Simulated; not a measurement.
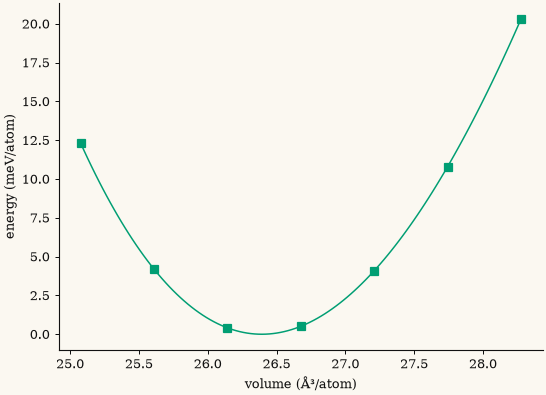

The figure shows the energy against volume.

Method: all-electron LAPW DFT, no spin polarisation; energies at scaled volumes of the given cell, shape and fractions fixed, counted from the fit's minimum, third-order Birch-Murnaghan fit. Level: PBEsol.

> For which of these solids was it computed?
A. AlCu₃, Fm-3m (No. 225)
B. SnSe, Pnma (No. 62)
C. LiNbO₂, P6_3/mmc (No. 194)

B, SnSe: energy from 0.42 meV/atom to 20.30 meV/atom, V0 26.39 Å³/atom, B0 54.8 GPa. The others give: LiNbO₂, energy from 0.00 meV/atom to 27.12 meV/atom, V0 9.657 Å³/atom, B0 227 GPa; AlCu₃, energy from 0.15 meV/atom to 21.57 meV/atom, V0 11.98 Å³/atom, B0 152 GPa.

For LiNbO₂, limits of the calculation: the atomic fractions, and in a volume scan the shape, are frozen while scaling, which makes layered, chain and framework solids too stiff.

For SnSe, limits of the calculation: the atomic fractions, and in a volume scan the shape, are frozen while scaling, which makes layered, chain and framework solids too stiff.

Cost: 3 timed runs behind this (PBEsol equation of state; inputs of 4 to 8 atoms) took 92 s to 4.5 min of wall time each, on 2 to 4 threads of AMD EPYC 7R13 (Zen 3) or Arm Neoverse V2. The hosts were shared with other jobs. The program was a development build.
